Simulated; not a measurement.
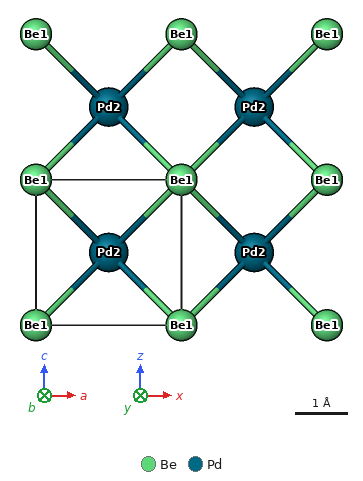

A crystal of BePd (Pm-3m): the ratio of the cell's length along z to its lengths across, counted as 1 for the reference, is changed at fixed volume (a tetragonal or Bain path), with the atoms kept at their fractional coordinates. x, y and z are the Cartesian axes of the input. The picture shows the reference cell. Style: ball-and-stick. Shown: the cell of the calculation, repeated 2 × 2 × 2 with one cell outlined, along the b axis.

Theory: DFT PBE, scalar-relativistic, plane waves, PAW. Settings: plane-wave cutoff 420 eV; k-point mesh 18 × 18 × 18; occupations gaussian; smearing width 0.15 eV; no spin polarisation. Energies (free energies at the smearing named) are counted from the cell as listed in its source, which wasn't relaxed.

The input:
```yaml
crystal:
  lattice:
    - [2.813, 0.0, 0.0]
    - [0.0, 2.813, 0.0]
    - [0.0, 0.0, 2.813]
  atoms:
    - { symbol: Be, position: [0.0, 0.0, 0.0] }
    - { symbol: Pd, position: [0.5, 0.5, 0.5] }
basis:
  ecutwfc: 420
kpoints:
  mp_grid: { grid: [18, 18, 18] }
hamiltonian:
  xc: pbe
scf:
  occupations: { method: gaussian, width: 0.15 }
output:
  forces: true
  stress: true
  eigenvalues: true
  write_density: true
  write_potential: true
  elf: true
  volumetric_format: npy
```

Command:
```bash
dft run input.yaml --threads 1 --pin off --max-ram 1228MiB --backend cpu --events-out ev --progress --plain --runs-dir out
```

Q: Predict the energy profile (the relative ratio: 0.707, 0.850, 1.000, 1.200, 1.414).

A:
| axial ratio over its reference value | ΔE (meV/atom) |
| --- | --- |
| 0.707 | 852 |
| 0.850 | 131 |
| 1.000 | 0 |
| 1.200 | 66 |
| 1.414 | 313 |

The lowest computed point lies at the relative ratio 1.00 (0 meV/atom). At the ends of the scan the energy is 852 meV/atom (0.707) and 313 meV/atom (1.414). The unrelaxed reference is under a pressure of 3.0 GPa. The distortion takes the space group from Pm-3m to P4/mmm. At the relative ratio 1.414 the cell of the drawing goes a 2.813 → 2.506 Å, b 2.813 → 2.506 Å, c 2.813 → 3.544 Å.

Time and hardware: 5 of the runs behind this (PBE single point; inputs of 2 atoms) needed 2.6 to 6.1 s of wall time each (median 4.6 s), on one thread (processor not recorded). The program was a development build.
